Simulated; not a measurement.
**Mo₂₇SiH₉C₂N: single-point calculation (part 2 of 2)**

The same run, continued: Mo₂₇SiH₉C₂N (slab, 40 atoms in the cell); DFT PBE+D3(BJ), scalar-relativistic, plane waves, PAW, no spin polarisation; cutoff 420 eV, 3×3×1 k-mesh, Gaussian smearing of 0.1 eV. The structure derives from an entry of the Crystallography Open Database. It belongs to a series of runs on one base structure; here: the whole at its places in the relaxed adsorbed structure.

Output, continued:
```
  k-point 1: bands = ["-58.5196", "-58.4585", "-58.4026", "-58.3819", "-58.3581", "-58.3446", "-58.3204", "-58.2962", "-58.2772", "-58.2515", "-58.2132", "-58.1989", "-58.1764", "-58.1601", "-58.1381", "-58.1352", "-58.1276", "-58.1223", "-58.1089", "-58.1038", "-58.1001", "-58.0843", "-58.0705", "-58.0407", "-58.0349", "-58.0154", "-57.9770", "-33.2266", "-33.0887", "-33.0770", "-33.0602", "-33.0460", "-33.0201", "-33.0172", "-32.9525", "-32.9254", "-32.9106", "-32.8975", "-32.8616", "-32.8453",
      "-32.8350", "-32.8202", "-32.7995", "-32.7797", "-32.7580", "-32.7476", "-32.7174", "-32.6465", "-32.6297", "-32.6186", "-32.5891", "-32.5661", "-32.5588", "-32.5365", "-32.5022", "-32.4906", "-32.4548", "-32.4246", "-32.4130", "-32.3587", "-32.3489", "-32.3148", "-32.3104", "-32.2957", "-32.2854", "-32.2805", "-32.2714", "-32.2588", "-32.2474", "-32.2395", "-32.2321", "-32.2241", "-32.2164", "-32.2037", "-32.1836", "-32.1681", "-32.1479", "-32.1346", "-32.1233", "-32.0900",
      "-32.0593", "-32.0394", "-32.0214", "-32.0033", "-31.9868", "-31.9594", "-31.9548", "-31.9518", "-31.9462", "-31.9388", "-31.9207", "-31.9027", "-31.8857", "-31.8771", "-31.8711", "-31.8483", "-31.8395", "-31.7835", "-31.7757", "-31.7649", "-31.7576", "-31.7452", "-31.7297", "-31.6837", "-31.6731", "-31.6558", "-31.6495", "-31.6283", "-15.8582", "-10.9535", "-8.9478", "-6.5067", "-4.6614", "-4.4600", "-4.4221", "-3.5810", "-3.0652", "-2.8558", "-2.6043", "-2.5188",
      "-2.4335", "-2.2352", "-2.1473", "-2.0358", "-1.9382", "-1.9201", "-1.8205", "-1.7807", "-1.7418", "-1.7079", "-1.6845", "-1.5899", "-1.5123", "-1.4699", "-1.3501", "-1.2972", "-1.2656", "-1.2002", "-1.1370", "-1.1070", "-1.0667", "-1.0291", "-0.9690", "-0.9553", "-0.8851", "-0.7772", "-0.5679", "-0.4687", "-0.4575", "-0.4178", "-0.3941", "-0.3502", "-0.3030", "-0.2692", "-0.2138", "-0.1841", "-0.1590", "-0.1303", "-0.0830", "-0.0640",
      "-0.0072", "0.0386", "0.0670", "0.2007", "0.2331", "0.2807", "0.3248", "0.3457", "0.4050", "0.4973", "0.5369", "0.6793", "0.7180", "0.8311", "0.8971", "1.0125", "1.0807", "1.1067", "1.1382", "1.2398", "1.3472", "1.3685", "1.4073", "1.4659", "1.5410", "1.5611", "1.5963", "1.6184", "1.7042", "1.7970", "1.9059", "2.0760", "2.1611", "2.1995", "2.2883", "2.3247", "2.3720", "2.3961", "2.5169", "2.5637",
      "2.6535", "2.7626", "2.8254", "2.9131", "3.0115", "3.1091", "3.2015", "3.2327", "3.3068", "3.3962", "3.4698", "3.5792", "3.5910", "3.6851", "3.7736", "3.8240", "3.8888", "3.9001", "3.9136", "3.9446", "3.9582", "3.9964", "4.0505", "4.1001", "4.1698", "4.2040", "4.2448", "4.2776", "4.3809", "4.4111", "4.4360", "4.4518", "4.4599", "4.4992", "4.5374", "4.5799", "4.6018", "4.7247", "4.7458", "4.7850",
      "4.8702", "4.9037", "4.9321"]
  k-point 2: bands = ["-58.5187", "-58.4616", "-58.4003", "-58.3783", "-58.3587", "-58.3482", "-58.3189", "-58.2994", "-58.2750", "-58.2501", "-58.2144", "-58.1993", "-58.1782", "-58.1595", "-58.1380", "-58.1348", "-58.1265", "-58.1223", "-58.1093", "-58.1053", "-58.1006", "-58.0877", "-58.0523", "-58.0455", "-58.0341", "-58.0278", "-57.9731", "-33.2281", "-33.0944", "-33.0697", "-33.0611", "-33.0439", "-33.0230", "-33.0154", "-32.9569", "-32.9263", "-32.9054", "-32.8939", "-32.8637", "-32.8481",
      "-32.8311", "-32.8215", "-32.7972", "-32.7903", "-32.7638", "-32.7436", "-32.7177", "-32.6480", "-32.6259", "-32.6176", "-32.5885", "-32.5647", "-32.5529", "-32.5354", "-32.4994", "-32.4874", "-32.4517", "-32.4244", "-32.4118", "-32.3594", "-32.3503", "-32.3168", "-32.3092", "-32.2946", "-32.2913", "-32.2780", "-32.2732", "-32.2575", "-32.2491", "-32.2437", "-32.2341", "-32.2214", "-32.2195", "-32.2006", "-32.1839", "-32.1699", "-32.1484", "-32.1347", "-32.1234", "-32.0930",
      "-32.0593", "-32.0349", "-32.0219", "-32.0037", "-31.9889", "-31.9599", "-31.9522", "-31.9514", "-31.9475", "-31.9388", "-31.9190", "-31.9035", "-31.8874", "-31.8779", "-31.8711", "-31.8507", "-31.8432", "-31.7960", "-31.7758", "-31.7613", "-31.7533", "-31.7368", "-31.7232", "-31.6749", "-31.6695", "-31.6572", "-31.6509", "-31.6404", "-15.8582", "-10.9525", "-8.9486", "-6.5100", "-4.6563", "-4.4620", "-4.4192", "-3.5872", "-3.0646", "-2.8598", "-2.7006", "-2.4661",
      "-2.3621", "-2.2027", "-2.1533", "-2.0579", "-1.9570", "-1.9172", "-1.8399", "-1.7922", "-1.7414", "-1.6963", "-1.6617", "-1.5780", "-1.4991", "-1.4564", "-1.3955", "-1.2981", "-1.2514", "-1.1970", "-1.1349", "-1.1025", "-1.0602", "-1.0275", "-0.9636", "-0.9437", "-0.8751", "-0.7988", "-0.5867", "-0.4736", "-0.4536", "-0.4196", "-0.3967", "-0.3435", "-0.3186", "-0.2766", "-0.2285", "-0.1933", "-0.1443", "-0.1203", "-0.0930", "-0.0501",
      "-0.0245", "0.0477", "0.0716", "0.1751", "0.2351", "0.2554", "0.2806", "0.3573", "0.4060", "0.4968", "0.5459", "0.6795", "0.7924", "0.8473", "0.9142", "1.0057", "1.0702", "1.1066", "1.1420", "1.2364", "1.3171", "1.3819", "1.4270", "1.4643", "1.5086", "1.5663", "1.5862", "1.6465", "1.7015", "1.7567", "1.9662", "2.0708", "2.1448", "2.1823", "2.2888", "2.3083", "2.3815", "2.4223", "2.4997", "2.5741",
      "2.6849", "2.7638", "2.8271", "2.9181", "2.9381", "3.1563", "3.1941", "3.2563", "3.3370", "3.3801", "3.4577", "3.5139", "3.6020", "3.7239", "3.7691", "3.8081", "3.8592", "3.9029", "3.9174", "3.9472", "3.9683", "4.0218", "4.0682", "4.0897", "4.1476", "4.1930", "4.2484", "4.2753", "4.3739", "4.4151", "4.4339", "4.4494", "4.4552", "4.4902", "4.5336", "4.5836", "4.5995", "4.7271", "4.7383", "4.8011",
      "4.8536", "4.9032", "4.9492"]
  k-point 4: bands = ["-58.5098", "-58.4416", "-58.4225", "-58.4124", "-58.3525", "-58.3419", "-58.3076", "-58.2991", "-58.2721", "-58.2428", "-58.2023", "-58.1859", "-58.1815", "-58.1669", "-58.1644", "-58.1560", "-58.1243", "-58.1123", "-58.1069", "-58.0956", "-58.0921", "-58.0784", "-58.0731", "-58.0673", "-58.0313", "-58.0097", "-57.9673", "-33.1993", "-33.1733", "-33.1643", "-33.1231", "-33.1168", "-33.0392", "-32.9810", "-32.9672", "-32.9350", "-32.9049", "-32.8996", "-32.8901", "-32.8828",
      "-32.8268", "-32.8216", "-32.8109", "-32.7673", "-32.7494", "-32.7288", "-32.7229", "-32.7194", "-32.7114", "-32.6759", "-32.5176", "-32.4904", "-32.4843", "-32.4417", "-32.4358", "-32.4315", "-32.4271", "-32.4169", "-32.4110", "-32.3111", "-32.3027", "-32.2931", "-32.2883", "-32.2771", "-32.2664", "-32.2602", "-32.2515", "-32.2408", "-32.2160", "-32.2002", "-32.1944", "-32.1894", "-32.1812", "-32.1631", "-32.1471", "-32.1212", "-32.1147", "-32.1113", "-32.0873", "-32.0704",
      "-32.0273", "-32.0196", "-32.0122", "-32.0044", "-31.9900", "-31.9831", "-31.9689", "-31.9606", "-31.9512", "-31.9361", "-31.9115", "-31.9085", "-31.8992", "-31.8871", "-31.8635", "-31.8502", "-31.8411", "-31.8283", "-31.8206", "-31.8015", "-31.7919", "-31.7644", "-31.7536", "-31.7490", "-31.7419", "-31.7378", "-31.7341", "-31.7203", "-15.8582", "-10.9535", "-8.9477", "-6.5047", "-4.6577", "-4.4605", "-4.4151", "-3.4857", "-3.0344", "-2.8566", "-2.6538", "-2.4864",
      "-2.4008", "-2.2090", "-2.1356", "-2.0770", "-1.9841", "-1.9379", "-1.8874", "-1.8371", "-1.8055", "-1.7749", "-1.6851", "-1.6114", "-1.5782", "-1.4264", "-1.3908", "-1.3541", "-1.2814", "-1.2445", "-1.1887", "-0.9571", "-0.8865", "-0.8797", "-0.7706", "-0.7264", "-0.5864", "-0.4476", "-0.4257", "-0.3813", "-0.3564", "-0.3370", "-0.3002", "-0.2208", "-0.1918", "-0.1710", "-0.1418", "-0.1129", "-0.0799", "-0.0580", "-0.0422", "-0.0105",
      "0.0289", "0.0861", "0.1361", "0.2214", "0.2733", "0.3532", "0.4395", "0.6266", "0.6418", "0.6908", "0.7179", "0.7507", "0.7905", "0.8401", "0.8925", "0.9246", "0.9679", "0.9926", "1.1439", "1.2706", "1.3437", "1.3851", "1.4204", "1.4361", "1.4660", "1.5042", "1.5858", "1.6371", "1.6809", "1.7251", "1.7800", "1.8500", "1.8886", "1.9302", "1.9613", "2.0251", "2.0511", "2.1547", "2.2854", "2.3808",
      "2.4205", "2.4687", "2.5372", "2.6214", "2.6634", "2.7373", "2.8356", "2.9211", "2.9421", "3.0021", "3.0324", "3.0651", "3.1565", "3.2008", "3.2889", "3.3340", "3.3833", "3.4820", "3.6613", "3.6768", "3.7467", "3.8292", "3.8819", "3.9203", "3.9640", "3.9895", "4.0296", "4.1845", "4.2178", "4.2646", "4.2967", "4.3298", "4.3753", "4.4251", "4.4408", "4.5081", "4.6551", "4.8213", "4.8383", "4.8655",
      "4.8915", "4.9590", "4.9921"]
```

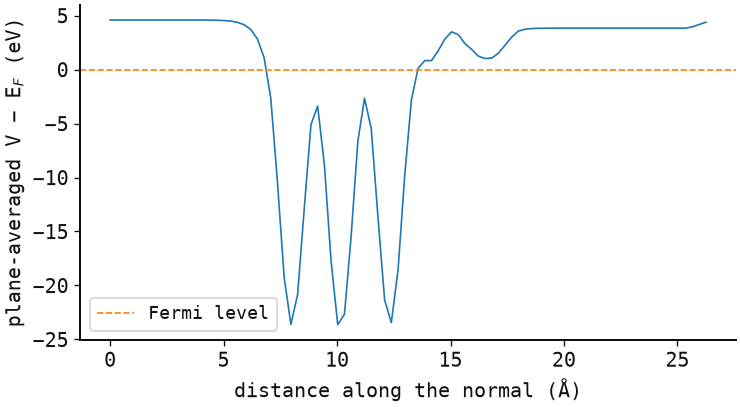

**Figure 1.** Plane average of the electrostatic potential energy of an electron across the cell, from the Fermi level. The vacuum level lies 3.84 eV above the Fermi level on the upper side and 4.59 eV on the lower.

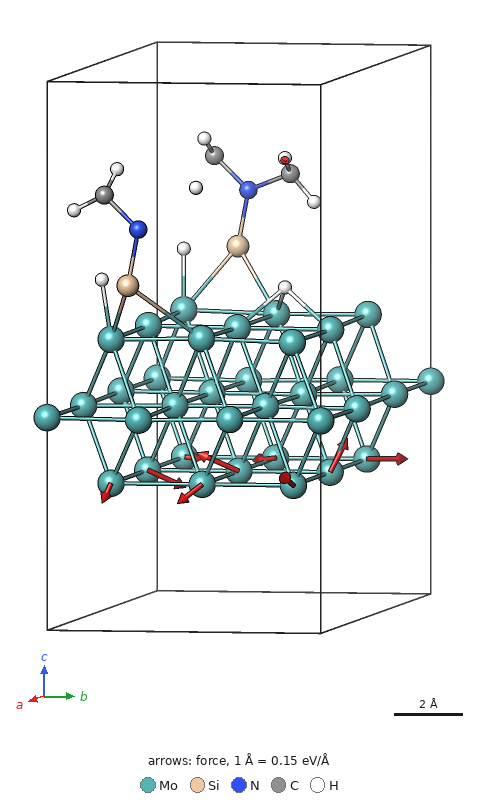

**Figure 2.** Forces on the atoms as red arrows (ball-and-stick view of the cell of the calculation, with the vacuum cut short, seen slightly off an axis); the smallest are left out. The largest act on Mo5 (0.21 eV/Å); Mo3, Mo4 (0.20 eV/Å); Mo6 (0.17 eV/Å); Mo9 (0.16 eV/Å), among others. Atoms are counted from 1 in the order of the input and aren't labelled in the picture. The geometry is not a stationary point of this energy.

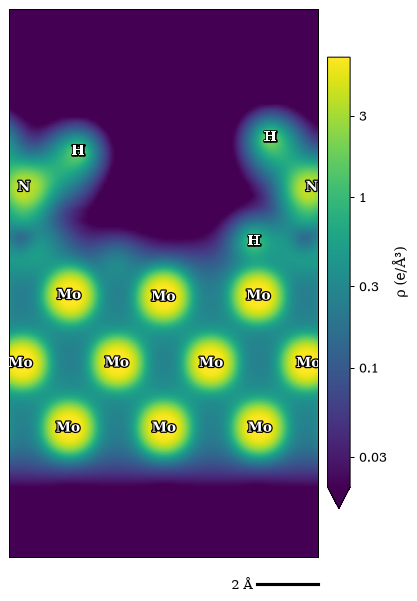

**Figure 3.** Valence electron density on the (11̄0) plane of the calculation cell, a cut from vacuum to vacuum. Mo–H (1.81 Å): the density is about 1 e/Å³ at the midpoint, with its minimum of 0.61 e/Å³ about 1.2 Å from Mo. Mo–Mo (2.62 Å): ρ at the midpoint is about 0.47 e/Å³. The density dies away to nearly zero in the vacuum. In a PAW calculation such maps are meaningful between the atoms, not at the nuclei.

Key numbers:

```tsv
quantity	value
outcome	converged
electrons treated	404
free energy	−135473.0698 eV
work function, top face	3.84 eV
work function, bottom face	4.59 eV
Fermi energy	2.684 eV
gap on the k-point mesh	none (metallic)
work function (upper face)	3.84 eV
largest force (length of the vector)	0.212 eV/Å
wall time	17 s (CPU time 2.1 min)
peak memory	7.9 GiB
```

Hardware: 8 threads of Intel Xeon Platinum 8559C (Emerald Rapids). The host was shared with other jobs. The program was a development build.
